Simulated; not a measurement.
System: CrTe₂, space group P-3m1 (No. 164).

The cell holds 3 atoms.

How it was computed, with an electronic-structure code: volume and cell lengths of one structure relaxed by several density functionals; plane waves with PAW datasets, Γ-centred k mesh. All runs: collinear spin. The state reached is ferromagnetic.

```json
{"setting": "occupations", "value": "Gaussian"}
{"setting": "smearing width", "value": "0.1 eV"}
```

The space group named is that of the starting cell.

What does the calculation give for the volume by functional? The cases: PBE+D3(BJ); LDA; PBE.

LDA gives 23.38 Å³/atom, PBE+D3(BJ) 24.07 Å³/atom and PBE 26.33 Å³/atom.

| functional | volume (Å³/atom) |
| --- | --- |
| PBE+D3(BJ) | 24.07 |
| LDA | 23.38 |
| PBE | 26.33 |

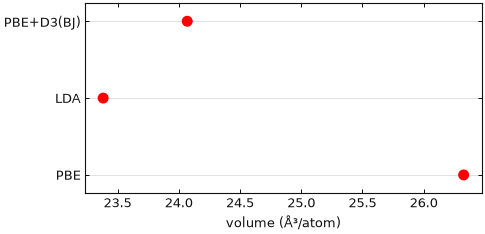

Limits of the calculation: another magnetic order may lie lower.

Timing: 3 of the runs behind this (inputs of 3 atoms) took 81 s to 6.5 min of wall time each, on one thread of Arm Neoverse V1. The hosts were shared, so the times are rough. The program was a development build.
